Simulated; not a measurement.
# Band-structure calculation, with input and output: MoSi₂

MoSi₂ (I4/mmm, 3 atoms in the cell), computed with DFT, PBE, all-electron LAPW, scalar-relativistic, no spin polarisation.

The structure derives from an entry of the Crystallography Open Database. It belongs to a series of runs on one base structure; here: zz strain of -3 %. Figures and captions count atoms from 1; the log counts them from 0 in places.

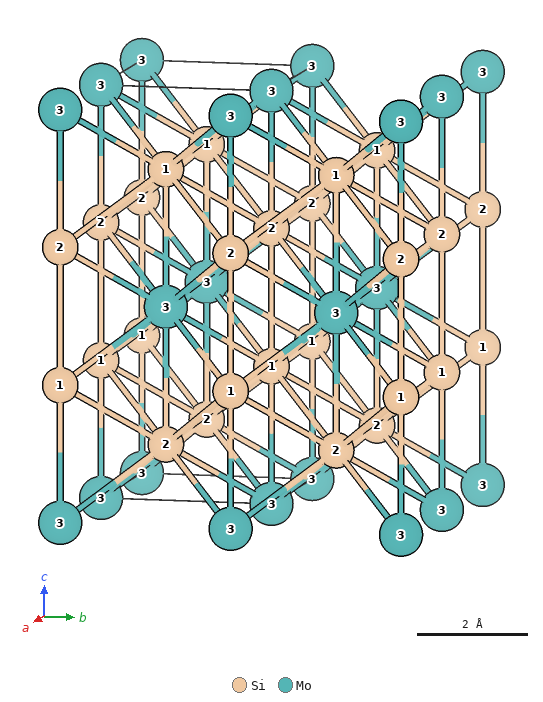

**Figure 1.** The structure (ball-and-stick view of the cell 2 times as large as that of the calculation, set on its symmetry axes, repeated 2 × 2 × 1, seen slightly off an axis; atoms are numbered from 1 in the order of the input).

## The input
```yaml
crystal:
  lattice:
    - [-1.6, 1.6, 3.812585]
    - [1.6, -1.6, 3.812585]
    - [1.6, 1.6, -3.812585]
  atoms:
    - { symbol: Si, position: [0.333, 0.333, 0.0] }
    - { symbol: Si, position: [0.667, 0.667, 0.0] }
    - { symbol: Mo, position: [0.0, 0.0, 0.0] }
kpoints:
  mp_grid: { grid: [12, 12, 16] }
  band_path:
    path:
      - [0.0, 0.0, 0.0]
      - [0.0, 0.0, 0.5]
      - [0.25, 0.25, 0.25]
      - [0.0, 0.5, 0.0]
      - [0.0, 0.0, 0.0]
      - [0.5, 0.5, -0.5]
      - [0.2940292111, 0.7059707889, -0.2940292111]
      - [-0.2940292111, 0.2940292111, 0.2940292111]
      - [0.0, 0.0, 0.0]
    npoints: 5
scf:
  occupations: { method: fermi_dirac, width: 0.03 }
hamiltonian:
  xc: pbe
  pseudopotentials: { kind: all_electron, lapw: { basis_error: 0.001 } }
output:
  forces: true
  stress: true
  eigenvalues: true
```

Hardware: 1 thread of Intel Xeon (Sapphire Rapids), 64 GiB of memory available, shared host.

Launch command:
```bash
dft run input.yaml --threads 1 --pin off --max-ram 6144MiB --backend cpu --events-out ev --progress --plain --runs-dir out
```

## Output
```
Warning: crystal.symmetry: narrowed to the stabiliser of the k-point mesh — unitary ops 16 → 4; excluded 12 operations that carry a point of the 12×12×16 mesh (shift [0, 0, 0]) off the mesh (the run samples exactly the mesh kpoints.mp_grid names, as under crystal.symmetry.detect: false, and its converged state has the mesh's symmetry, not the crystal's; ε∞, the Born charges and the force constants of a linear response (`dielectric:` by the response, `phonons.method: dfpt`) are averaged over those of the crystal's operations that the state keeps within a tolerance, where `mesh_tensors`, `unaveraged_element` or `gamma_mean_max_change_ev_ang2` stands beside them; a row that `dielectric.field_direction` solves alone is averaged likewise, with nothing beside; a Γ-centred mesh of equal divisions is mapped onto itself by every operation and keeps the whole group, as does a half-shifted one under kpoints.further_shifts: images)
LAPW: plane waves up to 7.928 Å⁻¹, error target 1.0e-3 eV per atom; small_component_spin mean_spin; Si in spheres of 1.143 Å, 12 of its electrons in bands, Dirac shells []; Mo in spheres of 1.396 Å, 30 of its electrons in bands, Dirac shells [] (how accurate: hamiltonian.pseudopotentials.lapw.basis_error, Limitations)
Engine: dft, x86_64-unknown-linux-gnu
Pseudopotentials: kind: all_electron
Pseudopotential: Si, LAPW, valence charge 12, lapw/all_electron/scalar/gaussian/Si, Koelling and Harmon's equation, gaussian nucleus
Pseudopotential: Mo, LAPW, valence charge 30, lapw/all_electron/scalar/gaussian/Mo, Koelling and Harmon's equation, gaussian nucleus
Functional definition: PBE
  parameter kappa = 0.804
  parameter beta = 0.06672455060314922
  exchange = pbe_x(kappa = kappa, mu = beta*pi^2/3)
  correlation = pbe_c(beta = beta)
Crystal: 3 atoms, lattice volume = 39.041 Å³
Basis set: ecut = 239.4868840717163 eV, 313 PW (Γ), FFT grids on a1+a3, a2+a3, a3, exchange–correlation at level 2
Bands: 33, of which v1, the nominal top of the filled ones, is band 27 counted from 1 (26 counted from 0)
Symmetry: 4 space group operations
k-points: 632 of 2304
Non-local potential: Si, projectors of the file, none
Non-local potential: Mo, projectors of the file, none
Initial density: superposition of atomic densities (chi_scale 0.1, normalization cell, long waves kept (reshape's long-wave potential 0.00 eV rms))
Initial wavefunctions: plane waves of lowest kinetic energy (no species holds an atomic orbital)
Functional: x = pbe(κ = 0.804, μ = 0.2195149727645171), c = pbe(β = 0.06672455060314922)
iter 1 solved again at ethr=1.83e-3 eV; its pass at ethr=1.00e-1 eV (dr2=9.87e-1 eV) is discarded
SCF iter   1: F=—  HF=-125964.594294 eV  |F-HF|=—  |Δ(HF+E_count)|=         —  Δρ=4.68e-2  dr2=9.89e-1  ethr=1.83e-3  ⟨swp⟩=2.0  Hψ=134270  notcnv=0
preconditioner: auto → Kerker (q_TF=auto, 2.880 Å⁻¹)  [metal: Δε(μ)=0.004 eV  Ē_g=9.304 eV  σ=0.030 eV  W_gap=0.03  n_scr=14 (ndim 8)  ℏωp=22.2 eV  f_vac=0.000  D(μ)=0.27/eV (n_scr^D=0)]
SCF iter   2: F=—  HF=-125963.966537 eV  |F-HF|=—  |Δ(HF+E_count)|=   6.28e-1  Δρ=2.55e-2  dr2=4.04e-1  ethr=1.83e-3  ⟨swp⟩=3.0  Hψ=61867  notcnv=0  defer=1
SCF iter   3: F=—  HF=-125963.800235 eV  |F-HF|=—  |Δ(HF+E_count)|=   1.66e-1  Δρ=1.50e-2  dr2=6.00e-2  ethr=7.48e-4  ⟨swp⟩=2.0  Hψ=58991  notcnv=0
SCF iter   4: F=—  HF=-125963.784198 eV  |F-HF|=—  |Δ(HF+E_count)|=         —  Δρ=3.84e-3  dr2=7.04e-3  ethr=1.11e-4  ⟨swp⟩=2.0  Hψ=61888  notcnv=0  defer=1
the basis was enlarged: its passes take 508.7 KiB over the memory plan, 1 of 1 planned eigensolver slots
SCF iter   5: F=—  HF=-125963.784458 eV  |F-HF|=—  |Δ(HF+E_count)|=   2.60e-4  Δρ=1.92e-3  dr2=2.37e-3  ethr=1.30e-5  ⟨swp⟩=2.0  Hψ=60673  notcnv=0
SCF iter   6: F=—  HF=-125963.783408 eV  |F-HF|=—  |Δ(HF+E_count)|=   1.05e-3  Δρ=8.99e-4  dr2=5.47e-4  ethr=4.39e-6  ⟨swp⟩=2.0  Hψ=58173  notcnv=0
iter 7 solved again at ethr=4.42e-8 eV; its pass at ethr=1.01e-6 eV (dr2=2.38e-5 eV) is discarded
SCF iter   7: F=—  HF=-125963.783128 eV  |F-HF|=—  |Δ(HF+E_count)|=   2.80e-4  Δρ=1.83e-4  dr2=2.38e-5  ethr=4.42e-8  ⟨swp⟩=2.0  Hψ=100545  notcnv=0
SCF iter   8: F=—  HF=-125963.783122 eV  |F-HF|=—  |Δ(HF+E_count)|=   6.81e-6  Δρ=3.42e-5  dr2=8.41e-7  ethr=4.42e-8  ⟨swp⟩=2.0  Hψ=58172  notcnv=0
SCF iter   9: F=—  HF=-125963.783122 eV  |F-HF|=—  |Δ(HF+E_count)|=   3.01e-9  Δρ=1.55e-5  dr2=1.93e-7  ethr=1.56e-9  ⟨swp⟩=2.0  Hψ=58172  notcnv=0
SCF iter  10: F=-125963.783122 eV  HF=-125963.783122 eV  |F-HF|=4.18e-9  |Δ(HF+E_count)|=   5.59e-8  Δρ=2.21e-6  dr2=2.93e-9  ethr=3.57e-10  ⟨swp⟩=2.0  Hψ=58172  notcnv=0
SCF 1 converged in 10 iterations: F = -125963.783122 eV  dr2 = 2.93e-9
```

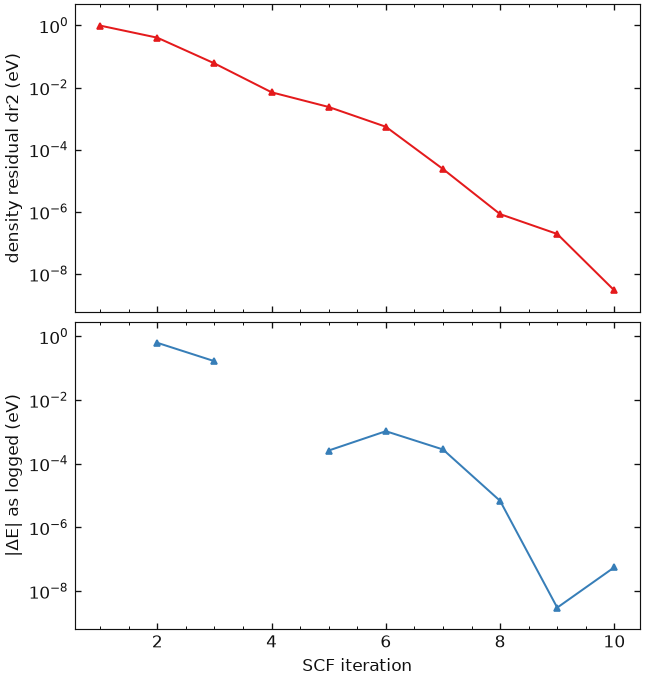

**Figure 2.** Convergence of the self-consistent field: density residual dr2 and size of the energy change against the SCF iteration. The residual falls at every step.

```
NSCF: frozen V_eff on 41 k-points
SCF converged after 10 iterations
Free energy (F): -125963.783122 eV
Harris-Foulkes:  -125963.783122 eV  (|F-HF|=4.18e-9)
Internal energy: -125963.782534 eV  (E = F + TS)
E sigma→0 (E₀):  -125963.782828 eV
Entropy (-TS):   -0.000587 eV (-0.196 meV/atom)
Fermi energy:    18.690553 eV
--- Per-component energies (eV) ---
  E_band       = -5435.226769
  E_kinetic    = 130014.264155
  E_xc         = -4513.504289
  E_electrostatic = -251464.542400  (all electrons and nuclei)
  E_smearing   = -0.000587  (= −TS)
  E_closure    = 0.000000  (closes the sum)
  E_atoms      = -125940.636991  (free atoms, spherical and without spin; not in F)
  Σ components = -125963.783122   (vs F -125963.783122, Δ=0.00e0)
  Basis errors (estimates in eV, not in F): energy 3.3e-4 per atom: plane waves 2.9e-4 (1.5e-4 summed), levels above the bands 9.9e-82, relativity 2.6e-8, radial functions 4.5e-5, core shells 8.1e-8; eigenvalues (radial functions only) 1.9e-6; not estimated: angular momenta, meshes, grids; target (lapw.basis_error) 1.0e-3; muffin-tin radii Si 1.143 Å, Mo 1.396 Å
--- Forces (eV/Å), atoms counted from 1 ---
  atom   1  Si     0.00099280     0.00099280     0.25650313
  atom   2  Si    -0.00099280    -0.00099280    -0.25650313
  atom   3  Mo    -0.00000000    -0.00000000     0.00000000
  max |Σ_I F_I| component: 3.16e-30 eV/Å
--- Stress (GPa, compression-positive) ---
        5.835259      -0.014221      -0.009213
       -0.014221       5.835259      -0.009213
       -0.009213      -0.009213      19.047216
  P = ⅓ Tr σ = 10.2392 GPa (102.392 kbar)
--- Band table (eV; the first three rows and the last of 632) ---
  k-point 0: bands = ["-356.6494", "-356.6490", "-356.6220", "-198.5465", "-198.5182", "-198.5166", "-198.5019", "-198.5015", "-115.6608", "-115.6585", "-71.7110", "-71.7108", "-71.7056", "-71.7053", "-71.6932", "-71.6844", "-41.9505", "-16.1197", "-16.0387", "-16.0375", "5.0795", "12.2671", "15.6336", "15.7276", "15.8614", "15.8624", "19.0184", "21.7403", "21.8659", "22.2471", "22.2480", "23.0683", "24.0918"]
  k-point 1: bands = ["-356.6494", "-356.6490", "-356.6220", "-198.5465", "-198.5182", "-198.5166", "-198.5019", "-198.5015", "-115.6608", "-115.6585", "-71.7111", "-71.7106", "-71.7056", "-71.7056", "-71.6931", "-71.6844", "-41.9491", "-16.1178", "-16.0474", "-16.0471", "5.2014", "12.3736", "15.0019", "15.5516", "15.6679", "16.6356", "18.5495", "21.5298", "22.0369", "22.0909", "22.3151", "23.3791", "24.2887"]
  k-point 2: bands = ["-356.6494", "-356.6490", "-356.6220", "-198.5465", "-198.5182", "-198.5166", "-198.5019", "-198.5015", "-115.6607", "-115.6586", "-71.7112", "-71.7100", "-71.7065", "-71.7056", "-71.6928", "-71.6845", "-41.9451", "-16.1126", "-16.0751", "-16.0709", "5.5598", "12.6638", "14.3440", "14.8358", "15.7761", "17.3236", "17.4861", "21.1081", "22.0421", "22.4701", "22.4974", "23.6835", "25.0963"]
  k-point 631: bands = ["-356.6494", "-356.6490", "-356.6220", "-198.5465", "-198.5182", "-198.5166", "-198.5019", "-198.5015", "-115.6602", "-115.6591", "-71.7115", "-71.7112", "-71.7052", "-71.7049", "-71.6900", "-71.6875", "-41.9496", "-16.1523", "-16.0411", "-16.0399", "7.1190", "8.5635", "15.0677", "16.3439", "18.0251", "18.0260", "18.1576", "18.1586", "19.1898", "24.0362", "24.4071", "24.8054", "27.0941"]
```

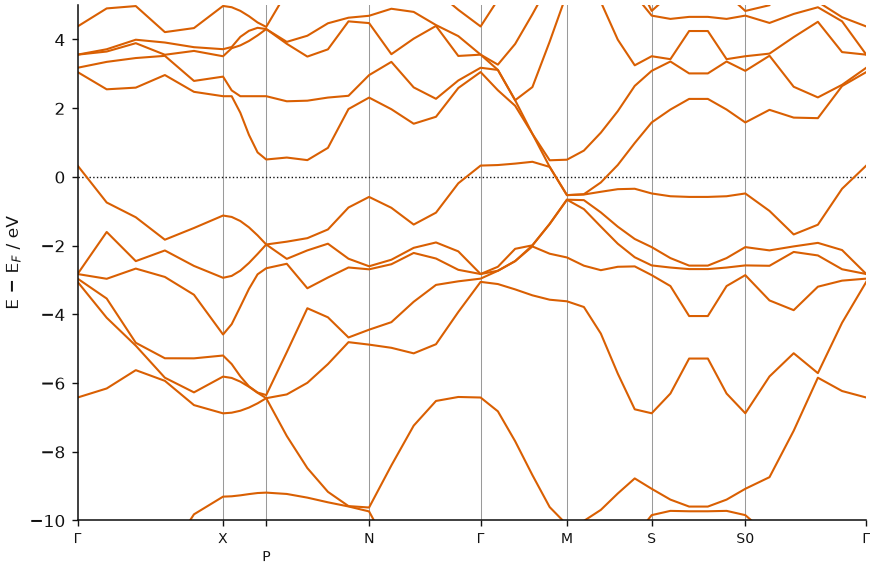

**Figure 3.** Band structure along Γ–X–P–N–Γ–M–S–S0–Γ, with energies from the Fermi level. Bands cross the Fermi level: a metal at this level of theory.

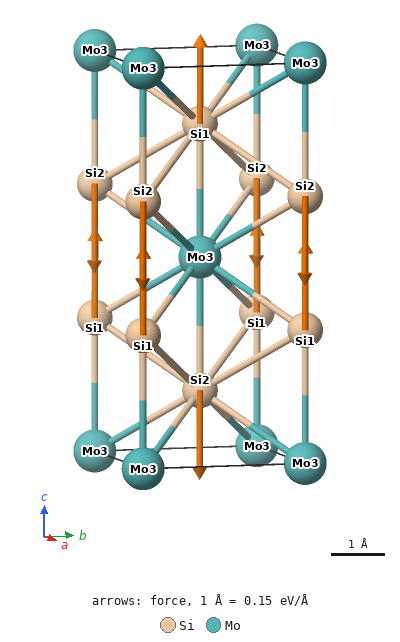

**Figure 4.** Forces on the atoms as orange arrows (ball-and-stick view of the cell 2 times as large as that of the calculation, set on its symmetry axes, seen slightly off an axis; atoms are numbered from 1 in the order of the input). The largest act on Si1, Si2 (0.26 eV/Å). The geometry is not a stationary point of this energy.

## Summary

| quantity | value |
| --- | --- |
| outcome | converged |
| space group (tolerance 0.01 Å) | I4/mmm (139) |
| electrons in bands | 54 |
| free energy | −125963.7831 eV |
| Fermi energy | 18.691 eV |
| pressure | 10.24 GPa |
| electronic character | metal |
| largest force (length of the vector) | 0.257 eV/Å |
| wall time | 2.3 min |
| peak memory | 1.8 GiB |

The program warns: the k-point mesh lowers the symmetry that the run can use.
